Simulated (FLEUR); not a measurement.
System: BeTe (space group F-43m).

Calculation (FLEUR MaX-R8.1 (later development tree)): all-electron LAPW DFT, no spin polarisation; energies at scaled volumes of the given cell, shape and fractions fixed, counted from the fit's minimum, third-order Birch-Murnaghan fit. All runs: no spin polarisation.

```json
{"setting": "k mesh", "value": "8×8×8"}
{"setting": "occupations", "value": "Fermi–Dirac"}
{"setting": "smearing width", "value": "0.05 eV"}
{"setting": "potentials", "value": "all electron"}
```

Describe the result: the energy against volume, with one curve for each functional. The cases: LDA; PBEsol; AM05.

The fitted equilibrium volumes, smallest first, are LDA 21.407, PBEsol 22.005, AM05 22.113 Å³/atom. The fitted bulk moduli, smallest first, are AM05 58.7, PBEsol 60.1, LDA 63.8 GPa.

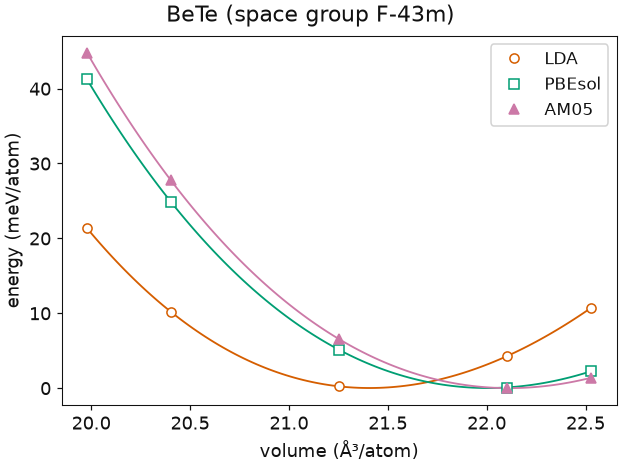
